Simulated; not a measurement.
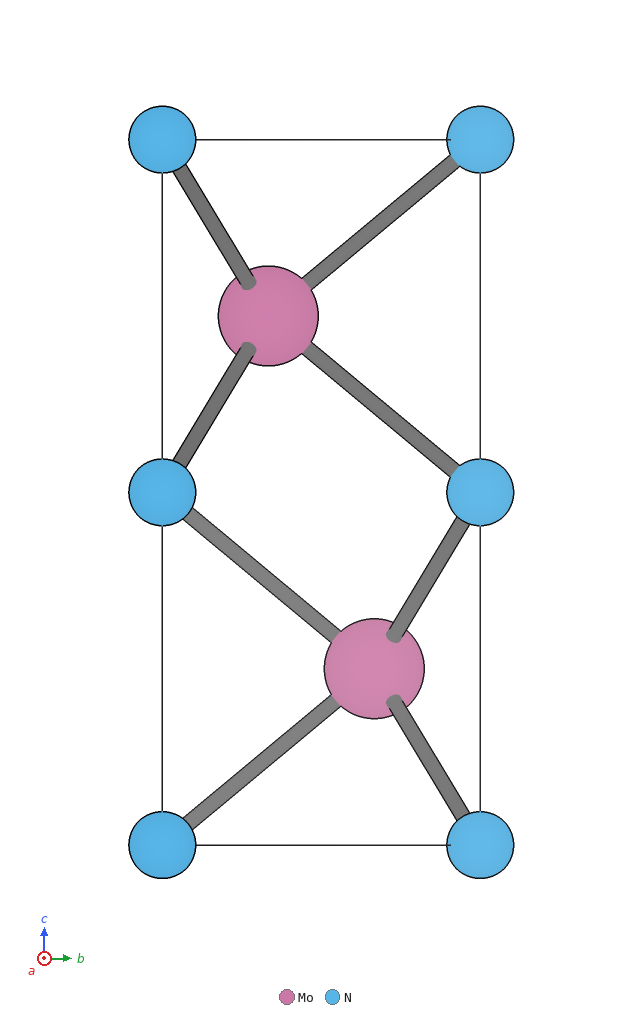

Crystal structure, ball-and-stick style, seen along the a axis. The lines enclose the conventional unit cell; boundary atoms appear with their images.

The lattice constants are a = 2.944 Å, b = 2.944 Å, c = 5.658 Å, α = 90.00°, β = 90.00°, γ = 120.00°.

Sticks mark Mo–N up to 2.79 Å (cut-off distances).

The composition is MoN.

**What lies around Mo?**

Six N in a trigonal prismatic arrangement at about 2.2 Å. Some metal-metal contacts may not be counted.

**How far does the bonding extend?**

The bonds build a three-dimensional framework.

Starting structure: a structure as deposited in the Crystallography Open Database, with elements exchanged, so it need not be a known form of the compound. The cell was then strained or its atoms displaced on purpose. The program was used for an electronic-structure calculation on it.

At this level of theory the cell isn't at rest (stretched, at -14 GPa), so its distances can differ from those at equilibrium, the more so the softer the solid.

Cost: the PBE single point behind this (4 atoms in its input) took 12 s on one thread (processor not recorded). Command: `dft run input.yaml --threads 1 --pin off --max-ram 1331MiB --backend cpu --events-out ev --progress --plain --runs-dir out`. The program was a development build.
